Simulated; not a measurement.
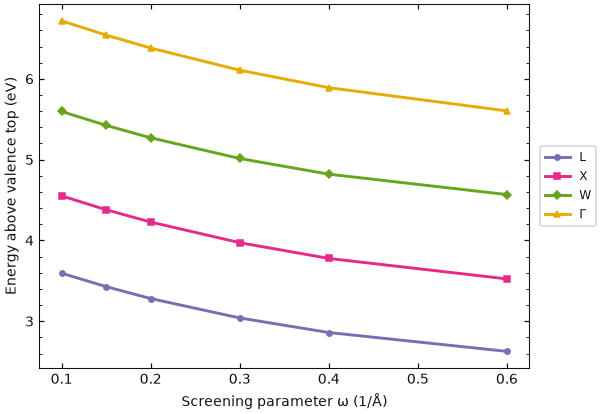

Lowest conduction level at each named k point, counted from the valence-band top at L.

System: rocksalt CsH, space group Fm-3m, 2 atoms in the primitive cell; cubic a = 6.376 Å. The screening parameter of a hybrid of HSE form with 25 % short-range exact exchange is varied; a larger ω cuts the exact exchange off at shorter range. The program; built-in PAW, no spin polarisation, no spin-orbit coupling, 4×4×4 k mesh, 420 eV cutoff, Fermi-Dirac smearing of 0.05 eV.

Question: How does each level move from ω = 0.1 Å⁻¹ to ω = 0.6 Å⁻¹?

Answer: L falls by 0.96 eV, X falls by 1.03 eV, W falls by 1.03 eV and Γ falls by 1.12 eV.

Question: Which of these conduction levels is lowest, and does that change?

Answer: The lowest is the one at L, over the whole range, so among these points the gap stays direct.

The values:
| screening | L (eV) | X (eV) | W (eV) | Γ (eV) |
| --- | --- | --- | --- | --- |
| ω = 0.1 Å⁻¹ | 3.59 | 4.55 | 5.60 | 6.72 |
| ω = 0.15 Å⁻¹ | 3.43 | 4.38 | 5.42 | 6.54 |
| ω = 0.2 Å⁻¹ | 3.28 | 4.23 | 5.27 | 6.38 |
| ω = 0.3 Å⁻¹ | 3.04 | 3.97 | 5.01 | 6.11 |
| ω = 0.4 Å⁻¹ | 2.86 | 3.78 | 4.82 | 5.89 |
| ω = 0.6 Å⁻¹ | 2.63 | 3.52 | 4.57 | 5.60 |

The k mesh is coarse, so the values aren't converged, least of all with exact exchange. Spin-orbit coupling is left out, which matters for Cs. The PAW data sets were made with another functional.

Run times: 6 timed runs behind this (inputs of 2 atoms) needed 8 to 8.1 s of wall time each (median 8 s), on 2 threads of Arm Neoverse V2. Launch command: `dft run input.yaml --threads 2 --pin off --max-ram 5632MiB --backend cpu --events-out ev --progress --plain --runs-dir out`. The hosts were shared with other jobs. The program was a development build.
